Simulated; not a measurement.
# Geometry relaxation of Co (part 2 of 2)

The same run, continued: Co (P6₃/mmc, 2 atoms in the cell); DFT PBEsol, scalar-relativistic, plane waves, PAW, spin-polarised; cutoff 420 eV, 18×18×10 k-mesh, Gaussian smearing of 0.1 eV, collinear spins. The structure derives from a Materials Project entry.

Geometry of the input (Å; fractional positions):
```
2.4572  0.0000  0.0000
-1.2286  2.1280  0.0000
0.0000  0.0000  3.9632
Co 0.6667  0.3333  0.2500
Co 0.3333  0.6667  0.7500
```

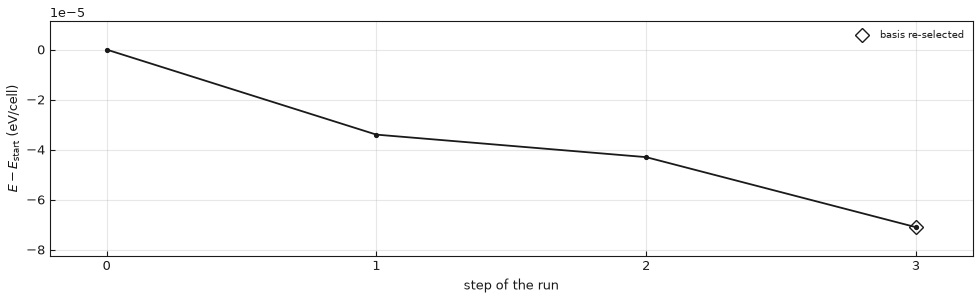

**Figure 1.** Progress of the relaxation, step by step (the first geometry is step 0 here and step 1 in the log). After 2 geometry steps the energy has fallen by next to nothing (0.0 meV per cell of the calculation). Largest force component: 0.001 eV/Å at the start, 0.00041 eV/Å at the end. The pressure goes from 0.23 to 0.01 GPa. The atoms keep their places relative to the cell (all moves are under 0.005 Å). The volume changes by +0.1 %, with a = b 2.457 → 2.456 Å (0.0 %), c 3.963 → 3.969 Å (+0.2 %). The space group stays P6_3/mmc (No. 194). A last SCF at the same geometry on a re-selected plane-wave basis shifts the energy by next to nothing (0.0 meV per cell of the calculation). (Atoms are counted from 1 in the order of the input.)

```
basis re-selected at this cell: Δ(F+E_penalty+E_count) = -2.777e-5 eV, ΔP = +0.004 GPa vs the last step (what re-selecting the basis moved, of the pressure what is left beyond the Pulay correction that the steps carried, after the strain that the cell walked since its last selection, with what the two solves' SCF thresholds leave and, on support functions, any second-order correction that the steps lacked; it is no measure of the basis error at this ecutwfc). This SCF's stress stands 1.49e-2 GPa from its target on what of the cell is left free (relax.cell.stress_tol is 5.00e-2 GPa) and its largest allowed force component is 4.14e-4 eV/Å (relax.f_tol is 5.00e-3 eV/Å): within both
SCF converged after 7 iterations
Magnetization: 3.1468 μB (18.5734 up, 15.4266 down)
Absolute magnetization: 3.4292 μB (∫|ρ↑−ρ↓|, with the PAW one-centre terms)
Spin contamination: 0.0463 ħ² per cell (⟨S²⟩ above its minimum at these occupations)
Per-site moments (μB) at R_I (Å): [(1.6387309386716462, 1.0062201803286646), (1.6387309386716462, 1.0062201803286646)]
Free energy (F): -10185.990878 eV
Harris-Foulkes:  -10185.990878 eV  (|F-HF|=5.46e-12)
Internal energy: -10185.982629 eV  (E = F + TS)
E sigma→0 (E₀):  -10185.986754 eV
Entropy (-TS):   -0.008249 eV (-4.124 meV/atom)
Fermi energy:    19.538658 eV
--- Per-component energies (eV) ---
  E_band       = -457.762624
  E_kinetic    = 910.171165
  E_local      = -5534.735682  (includes V_loc(G=0)·N_el)
  E_nonlocal   = 911.004227
  E_hartree    = 2320.032912
  E_xc         = -316.456416
  E_vxc        = -410.300560  (∫ρ·V_xc dr)
  E_paw        = -2965.119056  (= ΣΔE_a)
  E_vpaw       = -973.967901  (= ΣTr[D̂ρ^β])
  E_aug_tail   = 0.000118  (compensation charges beyond the density's cutoff)
  E_ewald      = -5511.256735
  E_core_change = 0.376838  (= ΣΔE_core)
  E_smearing   = -0.008249  (= −TS)
  E_closure    = 0.000000  (closes the sum)
  Σ components = -10185.990878   (vs F -10185.990878, Δ=0.00e0)
--- Forces (eV/Å), atoms counted from 1 ---
  atom   1  Co    -0.00000000    -0.00000000    -0.00041445
  atom   2  Co     0.00000000     0.00000000     0.00041445
  max |Σ_I F_I| component: 0.00e0 eV/Å
--- Stress (GPa, compression-positive) ---
        0.013485       0.000000      -0.000000
       -0.000000       0.013485       0.000000
       -0.000000       0.000000       0.014900
  P = ⅓ Tr σ = 0.0140 GPa (0.140 kbar)
--- Band table (eV; the first three rows and the last of 660) ---
  k-point 0 ↑: bands = ["-76.2234", "-76.1526", "-39.7853", "-39.4520", "-39.4520", "-39.3953", "-39.3953", "-39.3917", "10.1978", "14.1271", "16.8750", "16.8934", "16.8934", "17.2377", "17.2377", "17.6173", "17.6173", "18.8213", "18.8213", "19.2959", "26.2513", "41.6127", "44.4519"]
  k-point 1 ↑: bands = ["-76.2216", "-76.1543", "-39.7758", "-39.4506", "-39.4506", "-39.4015", "-39.3967", "-39.3967", "10.3028", "14.1067", "16.8458", "16.8621", "16.8621", "17.2070", "17.2070", "17.6880", "17.6880", "18.8162", "18.8162", "18.8929", "26.8553", "41.5701", "44.3336"]
  k-point 2 ↑: bands = ["-76.2166", "-76.1594", "-39.7483", "-39.4466", "-39.4466", "-39.4299", "-39.4007", "-39.4007", "10.6131", "14.0145", "16.7649", "16.8041", "16.8041", "17.1251", "17.1251", "17.8601", "17.8601", "18.0240", "18.7936", "18.7936", "28.3539", "41.3026", "42.6712"]
  k-point 329 ↓: bands = ["-74.1445", "-74.1445", "-37.7712", "-37.7712", "-37.6834", "-37.6834", "-37.5118", "-37.5118", "16.7380", "16.7383", "16.8150", "16.8150", "17.6628", "17.6628", "19.3240", "19.3243", "20.6925", "20.6925", "26.1075", "26.1075", "27.8581", "27.8582", "30.1719"]
--- Relaxed structure (3 steps of the walk, 3 accepted, 1 SCFs on fresh bases) ---
  F+E_penalty+E_count = -10185.99087803 eV   max|allowed force component| = 4.145e-4 eV/Å   (the final SCF, on the basis selected at the relaxed cell)
  cell:  # Å, volume = 20.7428 Å³
    - [2.4564188983843738, 2.885787803589192e-11, -5.692336621054811e-20]
    - [-1.2282094492171785, 2.127321168322624, 1.138467324234098e-19]
    - [-9.180935491331438e-20, 1.590184673199778e-19, 3.969471100240736]
  atoms:
    - { symbol: Co, position: [0.6666666666666666, 0.33333333333333337, 0.2500068658516956] }
    - { symbol: Co, position: [0.33333333333333337, 0.6666666666666667, 0.7499931341483046] }
--- Löwdin populations: 2 sites ---
  site symbol       q [e]    m [muB]
     0     Co     16.7819     1.6320
     1     Co     16.7819     1.6320
  spilling = 0.012828 (of n_electrons = 34.000000)
```

**Trajectory as extended XYZ (Å, eV, eV/Å), 4 frames, from step=1 to step=4**
```
2
Lattice="2.4572 0.0000 0.0000 -1.2286 2.1280 0.0000 0.0000 0.0000 3.9632" Properties=species:S:1:pos:R:3:forces:R:3 step=1 energy=-10185.99081 pressure_GPa=0.23
Co    1.2286    0.7093    0.9909    0.0000   0.0000  -0.0010
Co    0.0000    1.4187    2.9723    0.0000   0.0000   0.0010
2
Lattice="2.4570 0.0000 0.0000 -1.2285 2.1278 0.0000 0.0000 0.0000 3.9659" Properties=species:S:1:pos:R:3:forces:R:3 step=2 energy=-10185.99084 pressure_GPa=0.12
Co    1.2285    0.7093    0.9915    0.0000   0.0000  -0.0006
Co    0.0000    1.4185    2.9744    0.0000   0.0000   0.0006
2
Lattice="2.4564 0.0000 0.0000 -1.2282 2.1273 0.0000 0.0000 0.0000 3.9695" Properties=species:S:1:pos:R:3:forces:R:3 step=3 energy=-10185.99085 pressure_GPa=0.01
Co    1.2282    0.7091    0.9924    0.0000   0.0000  -0.0004
Co    0.0000    1.4182    2.9771    0.0000   0.0000   0.0004
2
Lattice="2.4564 0.0000 0.0000 -1.2282 2.1273 0.0000 0.0000 0.0000 3.9695" Properties=species:S:1:pos:R:3:forces:R:3 step=4 energy=-10185.99088 pressure_GPa=0.01
Co    1.2282    0.7091    0.9924    0.0000   0.0000  -0.0004
Co    0.0000    1.4182    2.9771    0.0000   0.0000   0.0004
```

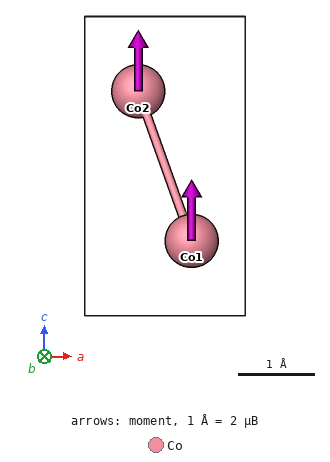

**Figure 2.** Magnetic moments of the sites as pink arrows (ball-and-stick view of the cell of the calculation, along the b axis; atoms are numbered from 1 in the order of the input); small moments hardly show. The run is collinear, so the axis drawn is arbitrary. Site moments: Co1, Co2 (1.64 μB). They are counted near the atoms and needn't add up to the moment of the cell.

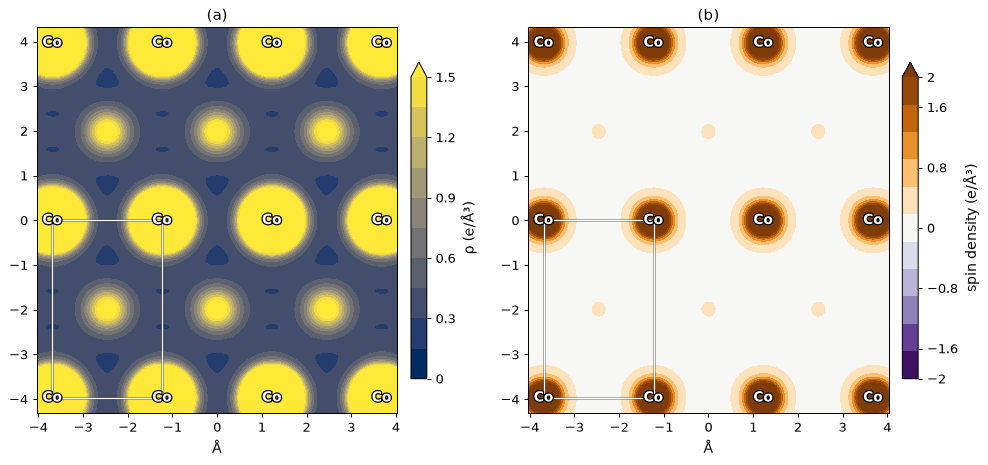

**Figure 3.** (a) valence charge density (pseudo); (b) spin density on the (100) plane of the conventional cell. Co–Co (2.46 Å): ρ is about 0.38 e/Å³ halfway. Away from the nuclei the density in this plane falls to 0.28 e/Å³ at its lowest. The cell of the calculation (2 atoms) carries 3.1 μB net. The plotted fields are those of the smooth pseudo-waves, so they aren't physical inside the PAW spheres.

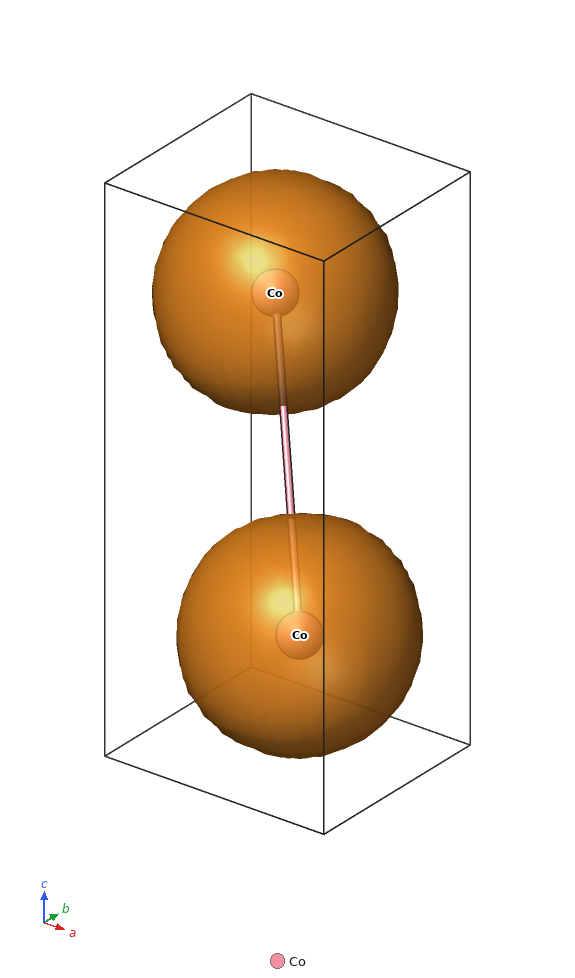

**Figure 4.** Isosurfaces of the spin density at +0.1 (orange) and −0.1 e/Å³ (purple), seen slightly off an axis. Sticks mark near contacts. The outline is the cell set on symmetry axes. The cell of the calculation (2 atoms) carries 3.1 μB net. Only one sign reaches the isovalue.

**Key numbers**

| quantity | value |
| --- | --- |
| outcome | converged |
| space group (tolerance 0.01 Å) | P6₃/mmc (194) |
| electrons treated | 34 |
| free energy | −10185.9909 eV |
| Fermi energy | 19.539 eV |
| gap on the k-point mesh | none (metallic) |
| net moment of the cell | 3.15 μB |
| integrated absolute moment | 3.43 μB |
| pressure | 0.01 GPa |
| final volume | 20.74 Å³ |
| largest force (length of the vector) at the end | under 0.001 eV/Å |
| final cell | a = 2.456 Å, b = 2.456 Å, c = 3.969 Å, α = 90.00°, β = 90.00°, γ = 120.00° |
| wall time | 1.7 min (CPU time 3 min) |
| peak memory | 0.57 GiB |

Hardware used: one thread of Intel Xeon at 2.5 GHz (Skylake/Cascade Lake). The host was shared with other jobs. The program was a development build.
